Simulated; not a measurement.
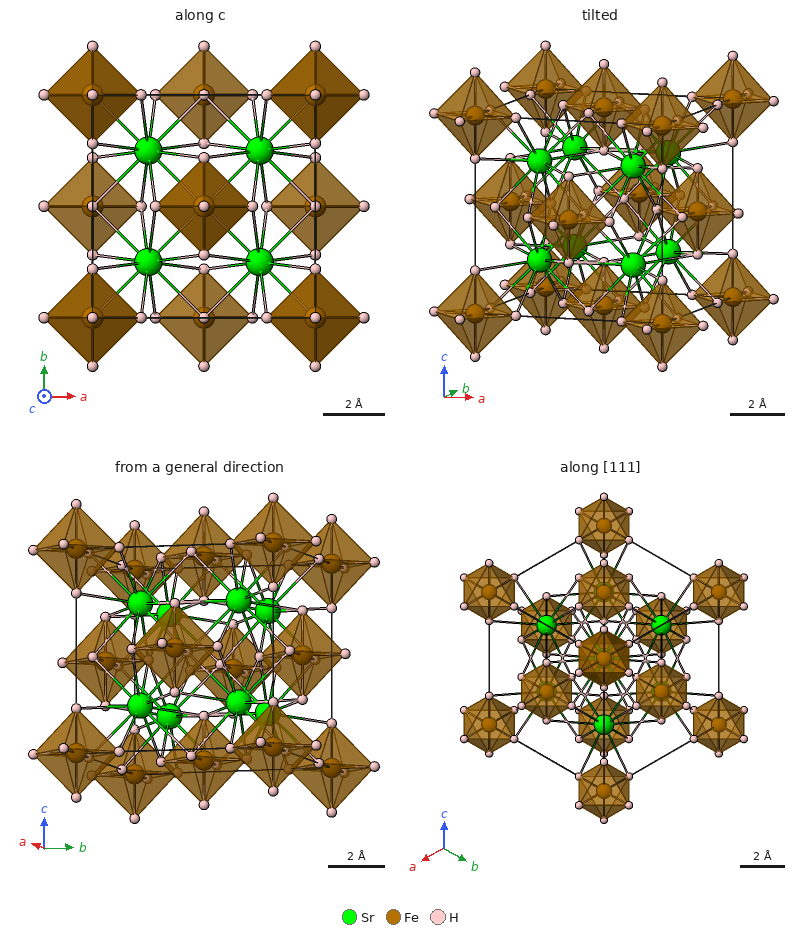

The image is a polyhedral drawing of a crystal, viewed along the c axis, slightly off an axis, from a general direction and along [111]. The wireframe shows the conventional unit cell. Some neighbours outside the box are added.

Contacts drawn as bonds: Fe–H up to 2.03 Å, H–Sr up to 3.04 Å (cut-off distances).

The composition is Sr2FeH6.

**Give the coordination environment of H.**

Four Sr and one Fe in a distorted square pyramidal arrangement (about 2.6 Å to Sr, 1.6 Å to Fe).

**How many neighbours does Sr have, and of what kind?**

Each Sr has twelve H at about 2.6 Å.

**What is the topology of the bonding, in broad terms?**

The bonds build a three-dimensional framework.

**Identify the polyhedra and their connectivity.**

The polyhedra are FeH6 octahedra; they share no atoms with one another.

Origin of the cell: a structure based on an entry of the Materials Project. Earlier steps of the study may have refined or changed the cell and positions. It went into a calculation with the program.

Run time: the PBE single point behind this (9 atoms in its input) took 3.8 s (wall time) on 2 threads of Arm Neoverse V1, with a peak memory of 0.37 GiB. Launch command: `dft run input.yaml --threads 2 --pin off --max-ram 5120MiB --backend cpu --events-out ev --progress --plain --runs-dir out`. The host was shared, and the program was a development build.
